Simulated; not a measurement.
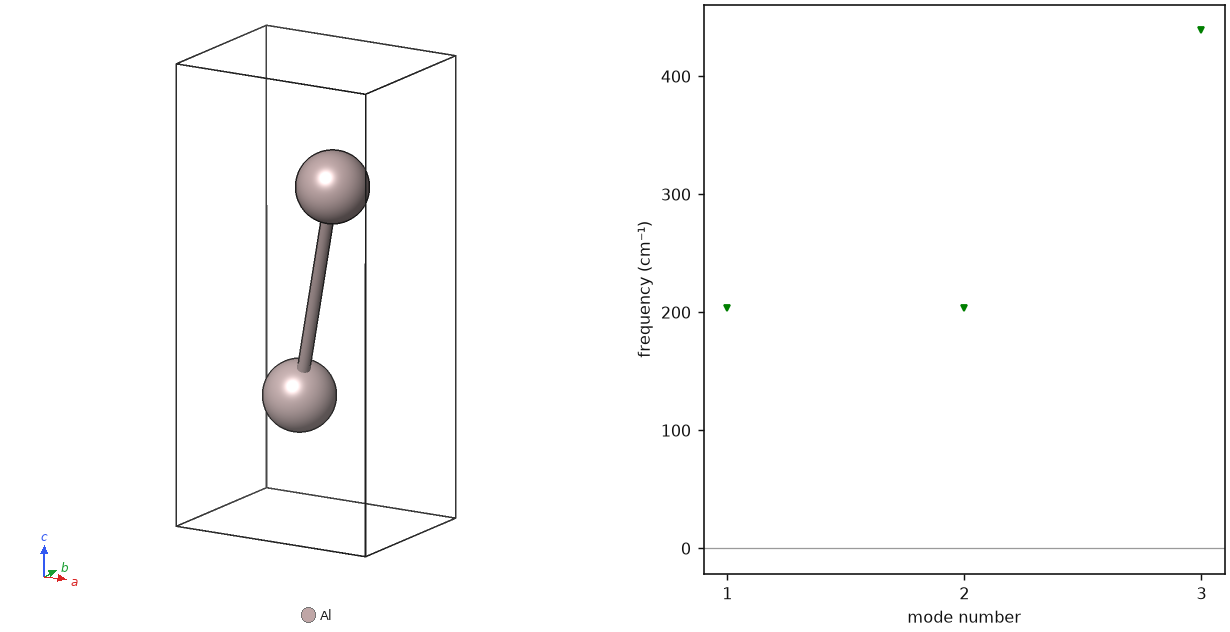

Plotted: zone-centre optical phonon frequencies (the three acoustic modes are left out) for Al, space group P6_3/mmc (No. 194). The conventional cell is drawn beside the plot.

Structure:
```yaml
crystal:
  lattice:
    - [2.67303, 0.00000, 0.00000]
    - [-1.33652, 2.31492, 0.00000]
    - [0.00000, 0.00000, 4.37847]
  atoms:
    - { symbol: Al, position: [0.66667, 0.33333, 0.75000] }
    - { symbol: Al, position: [0.33333, 0.66667, 0.25000] }
```

Calculation: harmonic phonon frequencies at the zone centre with atoms at rest in the given cell, without the long-range term of polar modes, the three translations left out, imaginary frequencies are negative; plane waves with PAW datasets, Γ-centred k mesh. Level: PBEsol, no spin polarisation.

wave cutoff 420 eV; k mesh 18×18×10; occupations Fermi–Dirac; smearing width 0.15 eV; pressure 22 GPa; phonon method linear response.

This calculation gives: highest mode 438.9 cm⁻¹ and lowest optical mode 203.6 cm⁻¹.

Now the cell is expanded by 14.0 % in volume, to 15.44 Å³/atom, with shape and atoms relaxed (pressure 5 GPa against 22). What happens?

The highest mode falls from 438.9 to 348.3 cm⁻¹ (−21 %) and the lowest optical mode falls from 203.6 to 162.4 cm⁻¹ (−20 %). The shift of the highest mode amounts to a Grüneisen parameter of 1.77.

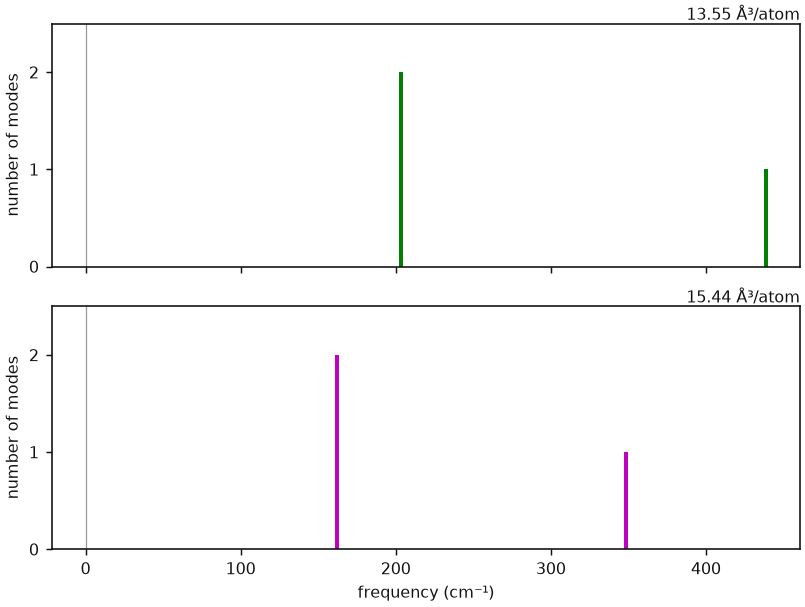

The two results together.

For both, limits of the calculation: metal sensitive to the k mesh.

Time and hardware: of two timed runs behind this (PBEsol phonon), the shorter needed 11 s of wall time and the longer 12 s, on one thread of Intel Xeon 6975P-C (Granite Rapids). Launch command: `dft run input.yaml --threads 1 --pin off --max-ram 3072MiB --backend cpu --events-out ev --progress --plain --runs-dir out`. The hosts were shared, and the program was a development build.
